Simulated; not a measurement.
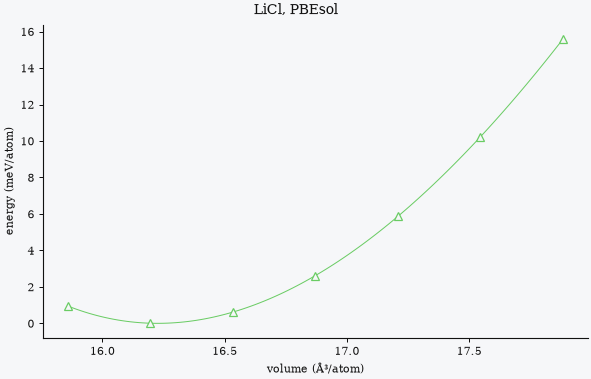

The picture above shows the energy against volume for LiCl, space group Fm-3m (No. 225).

Starting cell:
```cif
data_structure
_symmetry_space_group_name_H-M 'P 1'
_symmetry_Int_Tables_number 1
_cell_length_a 3.6271
_cell_length_b 3.6271
_cell_length_c 3.6271
_cell_angle_alpha 60.000
_cell_angle_beta 60.000
_cell_angle_gamma 60.000
_cell_volume 33.74
loop_
_atom_site_label
_atom_site_type_symbol
_atom_site_fract_x
_atom_site_fract_y
_atom_site_fract_z
_atom_site_occupancy
Cl1 Cl 0.50000 0.50000 0.50000 1
Li1 Li 0.00000 0.00000 0.00000 1
```

Computed with an electronic-structure code: all-electron LAPW DFT, no spin polarisation; energies at scaled volumes of the given cell, shape and fractions fixed, counted from the fit's minimum, third-order Birch-Murnaghan fit. Level: PBEsol.

k mesh 9×9×9; occupations Fermi–Dirac; smearing width 0.05 eV; potentials all electron LAPW, scalar relativistic; program settings basis error eV/atom 0.0005.

This calculation gives: equilibrium volume 16.23 Å³/atom and bulk modulus 35.1 GPa.

Now Li is replaced by Na on all its sites, which gives NaCl in the same structure. The second calculation uses k mesh 8×8×8. Predict the effect.

The equilibrium volume rises from 16.23 to 21.98 Å³/atom (+35 %) and the bulk modulus falls from 35.1 to 25.8 GPa (−26 %).

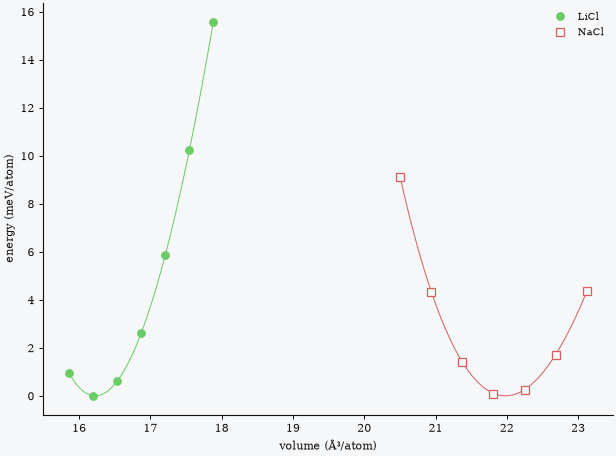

The two results together.

V0 and the bulk modulus come from third-order Birch–Murnaghan fits.

Of two timed runs behind this (PBEsol equation of state; inputs of 2 atoms), the shorter took 21 s of wall time and the longer 41 s, on one thread of Arm Neoverse N1 or Arm Neoverse V2. The hosts were shared, and the program was a development build.
